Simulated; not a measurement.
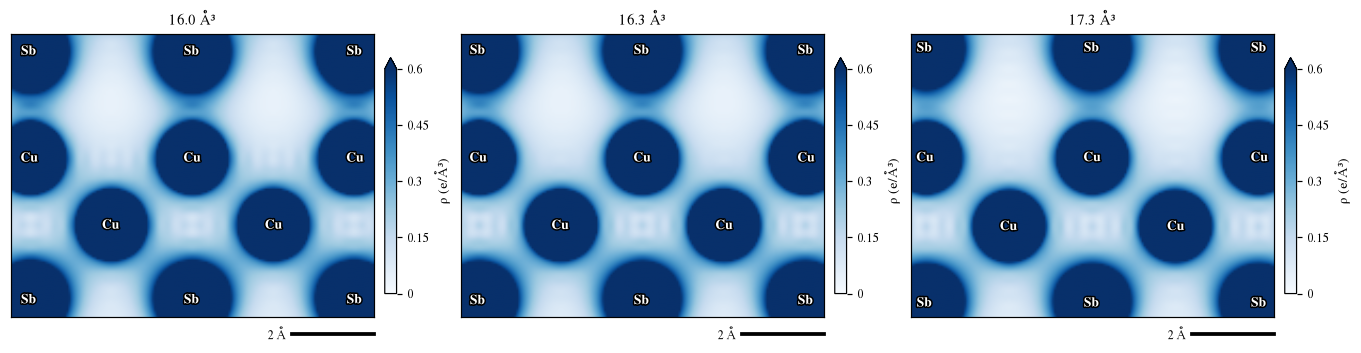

Cu₂Sb. The valence charge density (pseudo) of cells scaled evenly to different volumes (given per atom above each panel), on the (100) plane of each (indices in the axes of the cell below), at one length scale and on one colour scale.

Method: Kohn-Sham DFT of a periodic cell, PBE, built-in PAW.

The largest cell:

```yaml
crystal:
  lattice:
    - [4.07906, 0.00000, 0.00000]
    - [0.00000, 4.07906, 0.00000]
    - [0.00000, 0.00000, 6.22402]
  atoms:
    - { symbol: Sb, position: [0.00000, 0.50000, 0.30000] }
    - { symbol: Sb, position: [0.50000, 0.00000, 0.70000] }
    - { symbol: Cu, position: [0.00000, 0.50000, 0.73000] }
    - { symbol: Cu, position: [0.50000, 0.00000, 0.27000] }
    - { symbol: Cu, position: [0.50000, 0.50000, 0.00000] }
    - { symbol: Cu, position: [0.00000, 0.00000, 0.00000] }
```

| volume (Å³/atom) | Cu–Cu contact in the plane (Å) | ρ at its midpoint (e/Å³) | pressure (GPa) | 
| --- | --- | --- | --- |
| 15.96 | 2.574 | 0.260 | 4.7 | 
| 16.28 | 2.592 | 0.253 | 2.4 | 
| 16.93 | 2.626 | ? | ? | 
| 17.26 | 2.643 | 0.230 | −3.1 | 

**What values belong in the row with question marks?**

Over the known rows ln ρ falls by 1.80 per Å of Cu–Cu distance (a least-squares line), which gives 0.237 e/Å³ at 2.626 Å; the calculation gives 0.237 e/Å³. For the pressure, a straight line in volume between the neighbouring rows gives −1.2 GPa; the calculation gives −1.5.

Time and hardware: 4 timed runs behind this (PBE single point; inputs of 6 atoms) took 5.2 to 6 s of wall time each, on 2 threads of Intel Xeon at 2.8 GHz (Skylake/Cascade Lake). Launch command: `dft run input.yaml --threads 2 --pin off --max-ram 5120MiB --backend cpu --events-out ev --progress --plain --runs-dir out`. The hosts were shared, and the program was a development build.
